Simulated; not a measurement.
**SrAl2: density, localisation and related maps**

Input

```
crystal:
  lattice:
    - [0.0, 3.9811855493, 3.9811855493]
    - [3.9811855493, 0.0, 3.9811855493]
    - [3.9811855493, 3.9811855493, 0.0]
  atoms:
    - { symbol: Sr, position: [0.0, 0.0, 0.0] }
    - { symbol: Sr, position: [0.25, 0.25, 0.25] }
    - { symbol: Al, position: [0.625, 0.625, 0.625] }
    - { symbol: Al, position: [0.125, 0.625, 0.625] }
    - { symbol: Al, position: [0.625, 0.125, 0.625] }
    - { symbol: Al, position: [0.625, 0.625, 0.125] }
basis:
  ecutwfc: 420
kpoints:
  mp_grid: { grid: [8, 8, 8] }
hamiltonian:
  xc: pbesol
scf:
  occupations: { method: gaussian, width: 0.1 }
output:
  forces: true
  stress: true
  eigenvalues: true
  populations: true
  write_density: true
  write_potential: true
  elf: true
  volumetric_format: npy
```

Command:

```sh
dft run input.yaml --threads 1 --pin off --max-ram 1331MiB --backend cpu --events-out ev --progress --plain --runs-dir out
```

Below, planes, directions and counts refer to the conventional cell (a = 7.96 Å, b = 7.96 Å, c = 7.96 Å, α = 90.00°, β = 90.00°, γ = 90.00°).

Space group Fd-3m; a structure from a database of computed crystals, not necessarily the ambient phase; changed on purpose from its base cell (strained, and its atoms moved where the space group lets them); computed pressure about 5 GPa in this cell.

All numbers below come from an electronic-structure code, DFT PBEsol, scalar-relativistic, plane waves, PAW.

In a PAW calculation such maps are meaningful between the atoms, not at the nuclei.

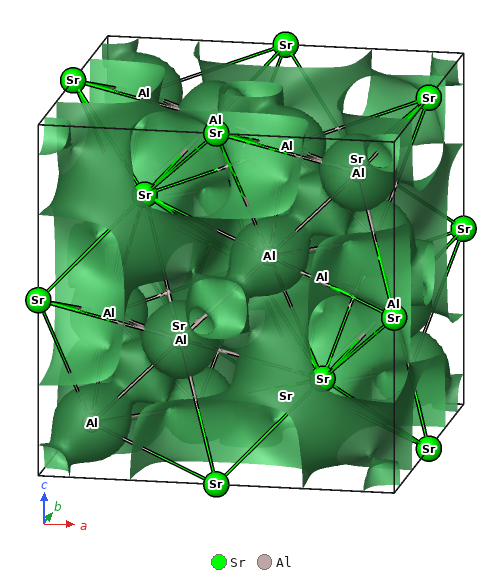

Figure 1. Isosurface of the ELF at 0.55 (green), seen slightly off an axis. Only the valence region is drawn (cores and ρ < 0.01 e/Å³ removed). Sticks mark near contacts.

### Describe the localisation domains.

The surface consists of one network that runs through the whole crystal, counted in one cell of 24 atoms. Regions shared between cells count once. Along the contacts the grid gives the following. Al–Al (2.82 Å): the ELF peaks at about 0.70 between the atoms. Sr–Al (3.30 Å): the ELF peaks at about 0.65 in the valence shell of Al, 1.1 Å from its nucleus, and drops to about 0.10 between the two atoms.

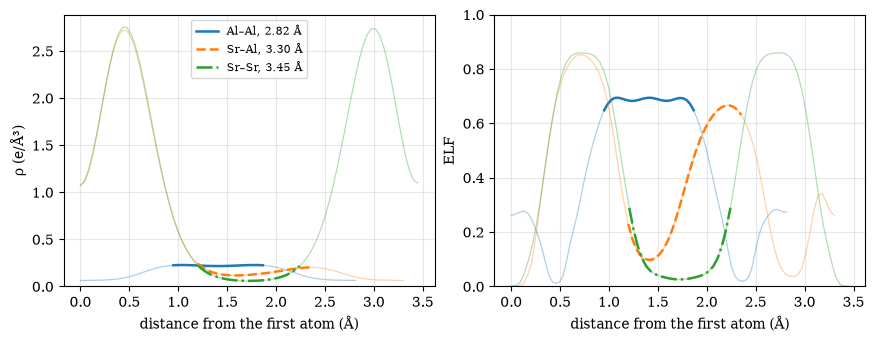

Figure 2. Valence electron density and electron localisation function along straight lines between neighbouring atoms. Thin, pale parts lie inside the atomic spheres.

### What can be read from the curves?

Al–Al (2.82 Å): ρ is about 0.22 e/Å³ halfway; the ELF peaks at about 0.70 between the atoms.
Sr–Al (3.30 Å): the density is about 0.12 e/Å³ at the midpoint; the ELF peaks at about 0.65 in the valence shell of Al, 1.1 Å from its nucleus, and drops to about 0.10 between the two atoms.
Sr–Sr (3.45 Å): the density is about 0.06 e/Å³ at the midpoint; the ELF is about 0 at the midpoint; no localised pair shows between them.

### Metal or insulator at this level of theory?

It has no gap at the Fermi level at this level of theory.

Time and hardware: the PBEsol single point behind this (6 atoms in its input) took 8.3 s of wall time on one thread (processor not recorded). The program was a development build.
